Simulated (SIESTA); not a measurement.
# Energy of HfS2 along an even scaling of the cell

System: HfS2 (P-3m1, 3 atoms in the cell).
Method: Kohn-Sham DFT of a periodic cell, PBE, PseudoDojo 0.4 standard, converted to PSML, no spin polarisation (SIESTA 5.4.2).

The 7 runs differ only in the geometry, by an even scaling of the cell at fixed fractional positions. The structure derives from a Materials Project entry.

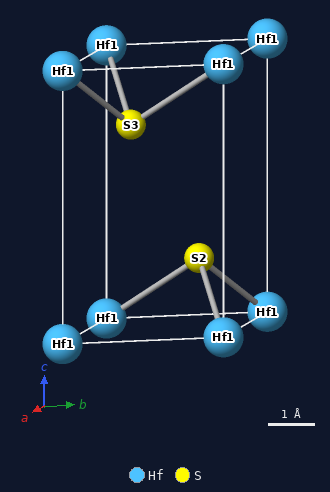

Figure 1. The structure of run 4 (ball-and-stick view of the cell of the calculation, seen slightly off an axis; atoms are numbered from 1 in the order of the input).

## The input of run 4
```
SystemName                      HfS2
SystemLabel                     HfS2
NumberOfSpecies                 2
NumberOfAtoms                   3
%block ChemicalSpeciesLabel
  1  72 Hf
  2  16 S
%endblock ChemicalSpeciesLabel
%include structure.fdf

%block kgrid.MonkhorstPack
    8   0   0  0.0
    0   8   0  0.0
    0   0   5  0.0
%endblock kgrid.MonkhorstPack
XC.Functional                   GGA
XC.Authors                      PBE
PAO.BasisSize                   DZP
PAO.EnergyShift                 0.002 Ry
Mesh.Cutoff                     800 Ry
OccupationFunction              FD
ElectronicTemperature           0.05 eV
MaxSCFIterations                120
SCF.MustConverge                false
SCF.Mixer.Method                Pulay
SCF.Mixer.Weight                0.25
SCF.Mixer.History               8
SCF.DM.Tolerance                5.0e-05
SCF.H.Tolerance                 1.0e-03 eV
WriteForces                     true
Charge.Mulliken                 end
```

## File structure.fdf of run 4
```
LatticeConstant                 1.0 Ang
%block LatticeVectors
     3.6396641800     0.0000000000     0.0000000000
    -1.8198320900     3.1520416411     0.0000000000
     0.0000000000     0.0000000000     6.0555624700
%endblock LatticeVectors
AtomicCoordinatesFormat         Fractional
%block AtomicCoordinatesAndAtomicSpecies
     0.0000000000     0.0000000000     0.0000000000  1  Hf
     0.3333333333     0.6666666667     0.2360479500  2  S
     0.6666666667     0.3333333333     0.7639520500  2  S
%endblock AtomicCoordinatesAndAtomicSpecies
```

Command:
```bash
siesta < HfS2.fdf > HfS2.out 2>&1
```

Lattice vectors (Å) and fractional positions of run 4:
```
   3.639664    0.000000    0.000000
  -1.819832    3.152042    0.000000
   0.000000    0.000000    6.055562
Hf  0.000000  0.000000  0.000000
S   0.333333  0.666667  0.236048
S   0.666667  0.333333  0.763952
```

Run 2 differs from it as follows:
```diff
-     3.6396641800     0.0000000000     0.0000000000
-    -1.8198320900     3.1520416411     0.0000000000
-     0.0000000000     0.0000000000     6.0555624700
+     3.5904734989     0.0000000000     0.0000000000
+    -1.7952367494     3.1094412616     0.0000000000
+     0.0000000000     0.0000000000     5.9737205122
```

## Results, with one run withheld

| run | volume per atom (Å³) | free energy per atom, from the lowest run given (meV) | pressure (GPa) | gap on the mesh (eV) |
| --- | --- | --- | --- | --- |
| 1 | 21.768 | 51.66 | 9.34 | 0.97 |
| 2 | 22.231 | ? | ? | ? |
| 3 | 22.694 | 12.70 | 4.32 | 1.03 |
| 4 | 23.157 | 3.40 | 2.17 | 1.06 |
| 5 | 23.620 | 0.00 | 0.23 | 1.08 |
| 6 | 24.084 | 1.93 | −1.52 | 1.09 |
| 7 | 24.547 | 8.66 | −3.09 | 1.11 |

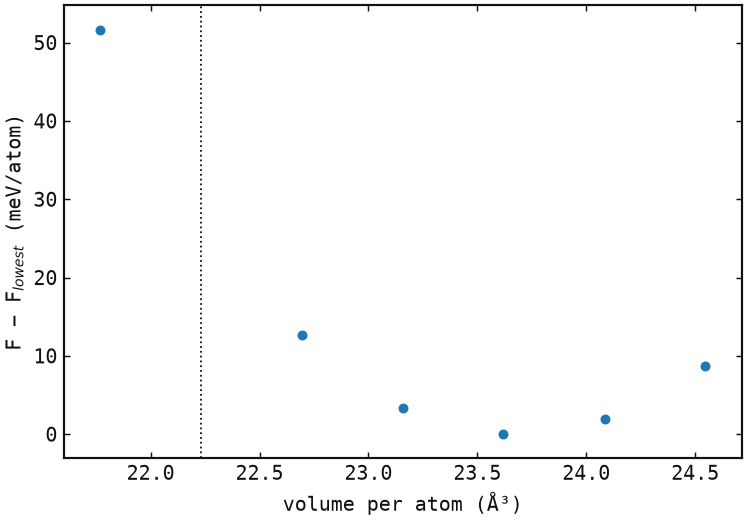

Figure 2. Free energy per atom of the runs given; the dotted line marks run 2.

Estimate the energy of run 2 from the others.

A cubic polynomial in V^(−2/3) (the Birch–Murnaghan form), fitted to the 6 runs given, misses them by under 0.01 meV per atom. With x = V^(−2/3) − 0.12265 Å⁻², it reads F = 1.9377 + 2886.1 x + 1.0547e+06 x² + 1.1793e+06 x³ (meV per atom). At run 2 it gives 28.55 meV per atom, and the run itself gives 28.56. The slope of the fit gives a pressure −dF/dV of 6.70 GPa there, and the run prints 6.70 GPa. The fit has its minimum at 23.677 Å³ per atom, where V d²F/dV² gives 92.9 GPa. Cell shape and fractional positions are held, so this is the stiffness under even scaling; the relaxed bulk modulus wasn't computed and can be far lower in a crystal of layers, chains or molecules like this one. The gap on the mesh goes, without turning, from 0.97 eV in run 1 to 1.11 eV in run 7; run 2 has 1.01 eV. These are gaps of this functional on this mesh, which can miss the band edges; they aren't the measured gap.

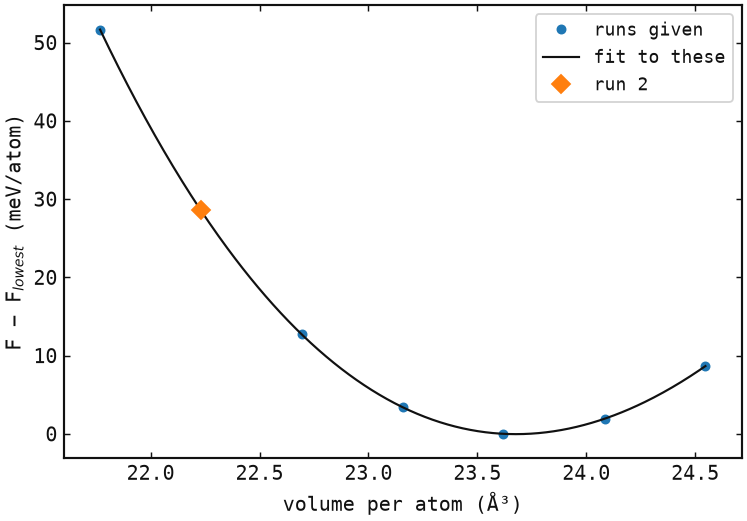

Figure 3. The fit and the withheld run.

## Some lines of the output (run 2)
```
[...]
outcell: Cell volume (Ang**3)        :     66.6928
stepf: Fermi-Dirac step function
siesta: Etot    =     -2136.710764
siesta: FreeEng =     -2136.710764
        iscf     Eharris(eV)        E_KS(eV)     FreeEng(eV)     dDmax    Ef(eV) dHmax(eV)
siesta: E_KS(eV) =            -2139.5874
siesta: E_KS - E_eggbox =     -2139.5874
siesta: Etot    =     -2139.587405
siesta: FreeEng =     -2139.587408
siesta:         Fermi =      -5.320058
siesta: Cell volume =         66.692805 Ang**3
    Orbital volume contribution        =           3.052565 eV
```

Notes: Points of doubt noted for this run: mulliken charges of long orbitals. Spin–orbit coupling is left out, which matters for Hf. With a small basis of atomic orbitals these values can differ much from converged plane-wave results.

Cost: 7 timed runs behind this (PBE single point; inputs of 3 atoms) took 42 to 50 s of wall time each (median 46 s), on one thread of Arm Neoverse V2. Launch command of the longest: `siesta HfS2.fdf > HfS2.out 2>&1`. The hosts were shared with other jobs, which can slow a run.
